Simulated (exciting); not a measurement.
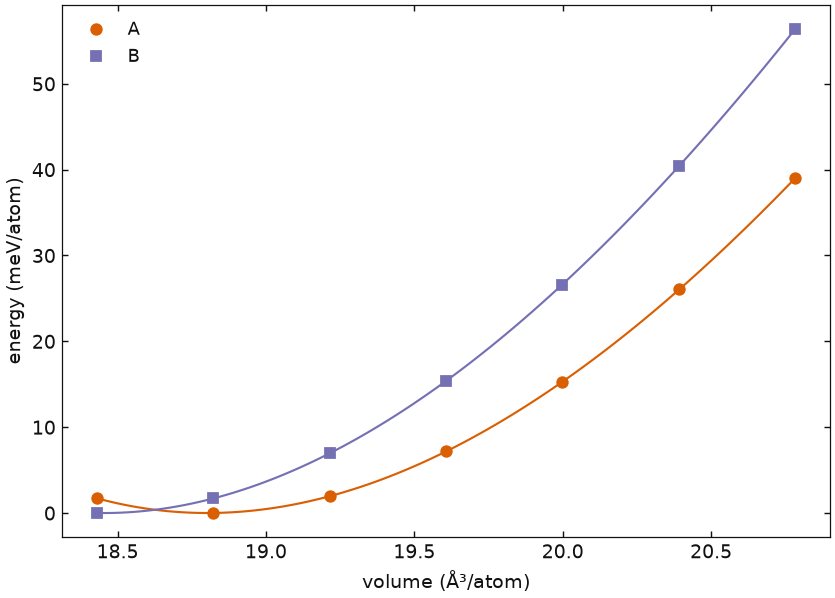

Plotted: energy against volume, with one curve for each functional, for Ge (space group Cmmm). The labels are replaced by letters. In alphabetical order the cases are: LDA-Wigner; PBEsol.

How it was computed, with exciting sodium: all-electron LAPW DFT, no spin polarisation; energies at scaled volumes of the given cell, shape and fractions fixed, counted from the fit's minimum, third-order Birch-Murnaghan fit. All runs: no spin polarisation.

- potentials: all electron LAPW+lo, shipped species files

Which letter stands for which functional?

Answer. A: LDA-Wigner; B: PBEsol.

Note: the fit and the printed pressures may not fully agree, or the minimum may lie near the end of the range (PBEsol); the atomic fractions, and in a volume scan the shape, are frozen while scaling, which makes layered, chain and framework solids too stiff.

Time and hardware: 14 of the runs behind this (exciting) needed 24 s to 2.2 min of wall time each (median 52 s), on one thread of AMD EPYC 7R13 (Zen 3) or AMD EPYC 7R43 (Zen 3). The hosts were shared, so the times are rough.
